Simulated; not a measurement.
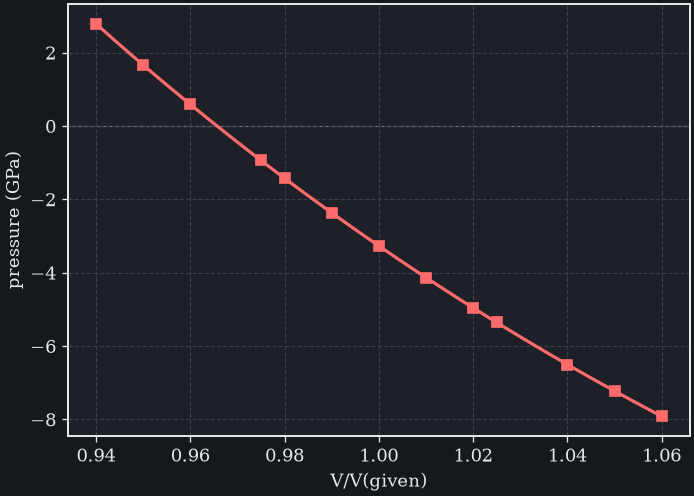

The figure shows the pressure against V/V(given) for Zr, space group P6_3/mmc (No. 194).

Structure:
```
CELL_PARAMETERS angstrom
3.23200 0.00000 0.00000
-1.61600 2.79899 0.00000
0.00000 0.00000 5.14700
ATOMIC_POSITIONS crystal
Zr 0.33333 0.66667 0.25000
Zr 0.66667 0.33333 0.75000
```

Calculation: periodic Kohn-Sham DFT of a crystal at fixed atoms, scaled to the stated factor times the given cell; pressure positive in compression. Level: PBEsol.

- method: frozen-core PAW
- relativity: scalar
- k mesh: 13×13×7
- occupations: Fermi–Dirac
- smearing width: 0.08 eV
- wave cutoff: 420 eV
- PAW set: soft_2

V(given) is 23.28 Å³/atom.

From this curve and the settings, what does the calculation give for the largest field gradient Vzz at the same points?

The largest field gradient Vzz falls from 4.794 1e21 V/m² at V/V(given) 0.940 to 3.714 1e21 V/m² at 1.060.

```tsv
V/V(given)	largest field gradient Vzz (1e21 V/m²)
0.940	4.794
0.950	4.702
0.960	4.607
0.975	4.464
0.980	4.417
0.990	4.322
1.000	4.229
1.010	4.137
1.020	4.048
1.025	4.004
1.040	3.876
1.050	3.794
1.060	3.714
```

Keep in mind: PAW files made with PBE; no gap: field gradients move with the k mesh; the atomic fractions, and in a volume scan the shape, are frozen while scaling, which makes layered, chain and framework solids too stiff.

Timing: 13 timed runs behind this (inputs of 2 atoms) took 7.1 to 22 s of wall time each (median 9.9 s), on one thread of Arm Neoverse N1. Launch command: `dft run input.yaml --threads 1 --pin off --max-ram 3072MiB --backend cpu --events-out ev --progress --plain --runs-dir out`. The hosts were shared, and the program was a development build.
